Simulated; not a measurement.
The structure in question:

```cif
data_structure
_symmetry_space_group_name_H-M 'R -3 m :H'
_symmetry_Int_Tables_number 166
_cell_length_a 4.1207
_cell_length_b 4.1207
_cell_length_c 20.1703
_cell_angle_alpha 90.000
_cell_angle_beta 90.000
_cell_angle_gamma 120.000
_cell_volume 296.61
loop_
_atom_site_label
_atom_site_type_symbol
_atom_site_symmetry_multiplicity
_atom_site_Wyckoff_symbol
_atom_site_fract_x
_atom_site_fract_y
_atom_site_fract_z
_atom_site_occupancy
Ge1 Ge 6 c 0.66667 0.33333 0.08818 1
Te1 Te 3 a 0.00000 0.00000 0.00000 1
Se1 Se 3 b 0.33333 0.66667 0.16667 1
```

### Work out the structure from the coordinates.

Its composition is Ge2TeSe. It is rhombohedral (trigonal R), space group R-3m (No. 166). With Z = 3, the cell contains 6 Ge, 3 Te, 3 Se. The coordination shell of Ge holds three Se and three Te in an octahedral arrangement (2.86 Å to Se, 2.97 Å to Te). Te is linked to six Ge in an octahedral arrangement at 2.97 Å. About every Se there are six Ge in an octahedral arrangement at 2.86 Å. The bonds build a three-dimensional framework.

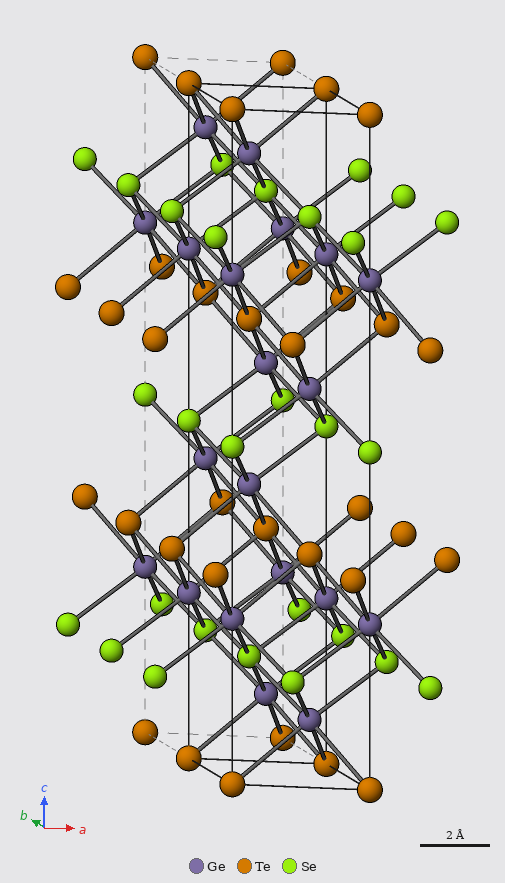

Structure drawing (ball-and-stick), viewed slightly off an axis. A block of 1×2×1 cells is shown, with one conventional unit cell in solid outline. Some atoms of the next cells are drawn as well.

The cell started as a structure listed in the Materials Project. Earlier steps of the study may have refined or changed the cell and positions. It was run through an electronic-structure code as a DFT input.

Run time: a run of the PBE single point behind this (4 atoms in its input) took 4.2 s of wall time on 2 threads (processor not recorded). The program was a development build.
